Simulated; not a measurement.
System: LiTaS₂, space group P6_3/mmc (No. 194).

Input file:
```
crystal:
  lattice:
    - [3.3481516834, 0.0, 0.0]
    - [-1.6740758417, 2.8995844135, 0.0]
    - [0.0, 0.0, 12.9157036375]
  atoms:
    - { symbol: Li, position: [0.0, 0.0, 0.5] }
    - { symbol: Li, position: [0.0, 0.0, 0.0] }
    - { symbol: Ta, position: [0.0, 0.0, 0.75] }
    - { symbol: Ta, position: [0.0, 0.0, 0.25] }
    - { symbol: S, position: [0.6666666667, 0.3333333333, 0.6283011992] }
    - { symbol: S, position: [0.3333333333, 0.6666666667, 0.3716988008] }
    - { symbol: S, position: [0.3333333333, 0.6666666667, 0.1283011992] }
    - { symbol: S, position: [0.6666666667, 0.3333333333, 0.8716988008] }
kpoints:
  mp_grid: { grid: [9, 9, 2] }
hamiltonian:
  xc: r2scan
scf:
  occupations: { method: fixed }
dielectric: {}
```

Launched with:
```bash
dft run input.yaml --threads 4 --pin off --max-ram 5529MiB --backend cpu --events-out ev --progress --plain --runs-dir out
```

Computed with an electronic-structure code: Born effective charges by linear response at the zone centre, in units of the proton charge, Cartesian axes of the given cell; DFT, r2SCAN, plane waves, PAW. Level: r2SCAN, no spin polarisation.

- periodic directions: 3
- potentials: PAW
- wave cutoff: 500 eV
- k mesh: 9×9×2

Predict the mean Born effective charge of each atom. The cases: Li 1; Li 2; Ta 1; Ta 2; S 1; S 2; S 3; S 4.

Li 1 and Li 2 share the largest size, 1.39 e, and the charges add up to 0.00 e. Li 1 and Li 2 are equally anisotropic; for Li 1: its diagonal components run from 1.03 to 2.12 e. The Born charge xx, in e, is 1.031 for Li 1, 1.031 for Li 2, 0.170 for Ta 1, 0.170 for Ta 2, −0.600 for S 1, −0.600 for S 2, −0.600 for S 3 and −0.600 for S 4. The Born charge zz, in e, is 2.115 for Li 1, 2.115 for Li 2, 0.256 for Ta 1, 0.256 for Ta 2, −1.186 for S 1, −1.186 for S 2, −1.186 for S 3 and −1.186 for S 4.

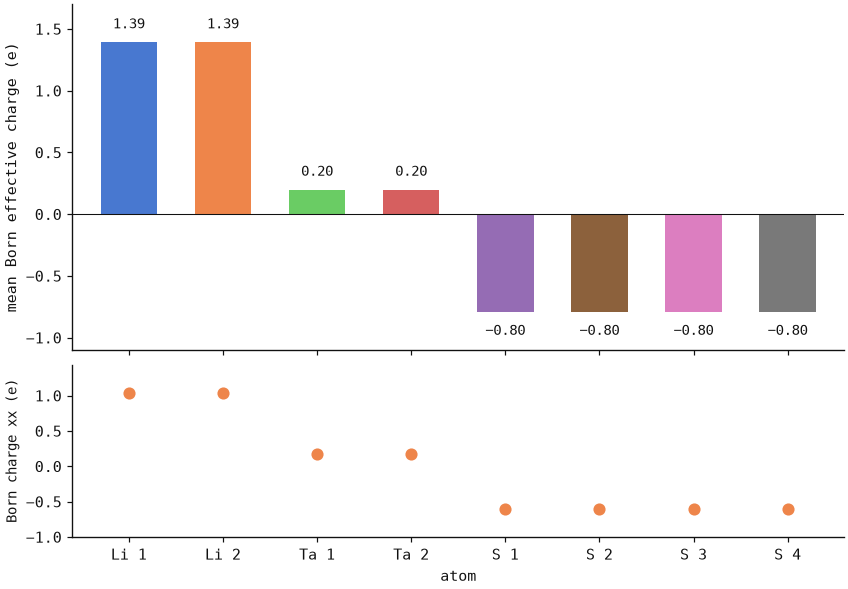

Time and hardware: the run behind this (8 atoms in its input) took 99 s of wall time on 4 threads of Intel Xeon Platinum 8488C (Sapphire Rapids), with a peak memory of 2.3 GiB. The host was shared, and the program was a development build.
